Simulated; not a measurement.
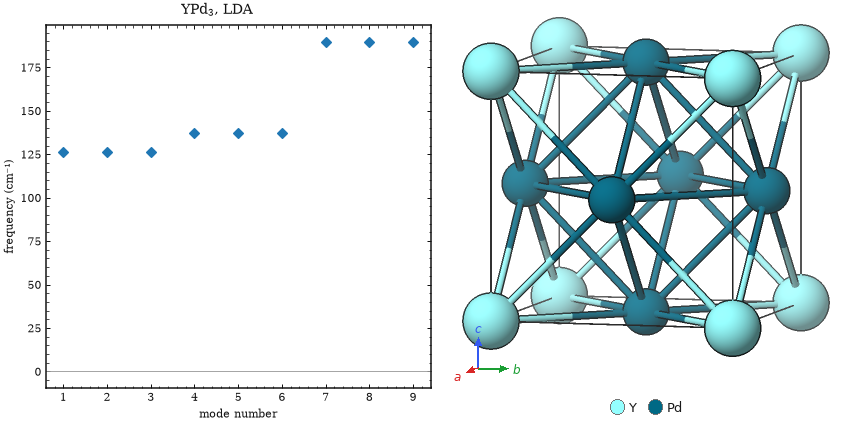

The figure shows the zone-centre optical phonon frequencies (the three acoustic modes are left out) for YPd₃, space group Pm-3m (No. 221). The conventional cell is drawn beside the plot.

Starting cell:
```yaml
crystal:
  lattice:
    - [4.04303, 0.00000, 0.00000]
    - [0.00000, 4.04303, 0.00000]
    - [0.00000, 0.00000, 4.04303]
  atoms:
    - { symbol: Y, position: [0.00000, 0.00000, 0.00000] }
    - { symbol: Pd, position: [0.00000, 0.50000, 0.50000] }
    - { symbol: Pd, position: [0.50000, 0.00000, 0.50000] }
    - { symbol: Pd, position: [0.50000, 0.50000, 0.00000] }
```

Method: harmonic phonon frequencies at the zone centre with atoms at rest in the given cell, without the long-range term of polar modes, the three translations left out, imaginary frequencies are negative; plane waves with PAW datasets, Γ-centred k mesh. Level: LDA, no spin polarisation.

| setting | value |
| --- | --- |
| wave cutoff | 420 eV |
| k mesh | 10×10×10 |
| occupations | Fermi–Dirac |
| smearing width | 0.15 eV |
| volume relative to the relaxed cell | 1.02 |
| phonon method | linear response |

This calculation gives: highest mode 189.7 cm⁻¹ and lowest optical mode 126.5 cm⁻¹.

Now the cell is compressed by 2.0 % in volume, to 16.20 Å³/atom. What happens?

The highest mode rises from 189.7 to 199.0 cm⁻¹ (+4.9 %) and the lowest optical mode rises from 126.5 to 133.1 cm⁻¹ (+5.2 %). The shift of the highest mode amounts to a Grüneisen parameter of 2.42.

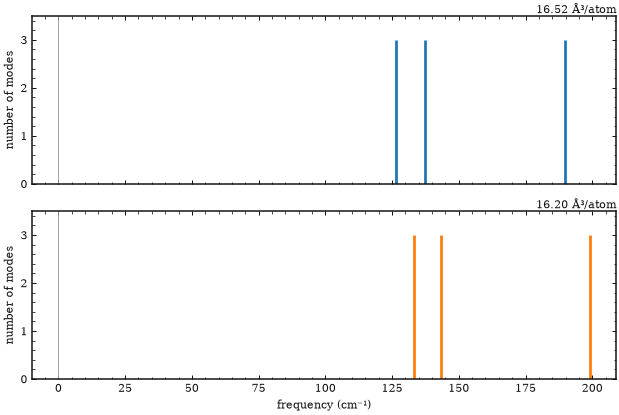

The two results together.

For both, limits of the calculation: metal sensitive to the k mesh.

Run times: of two timed runs behind this (LDA phonon), the shorter needed 4 min of wall time and the longer 4.4 min, on one thread of Arm Neoverse V1 or Intel Xeon Platinum 8259CL (Skylake/Cascade Lake). Launch command: `dft run input.yaml --threads 1 --pin off --max-ram 3072MiB --backend cpu --events-out ev --progress --plain --runs-dir out`. The hosts were shared, and the program was a development build.
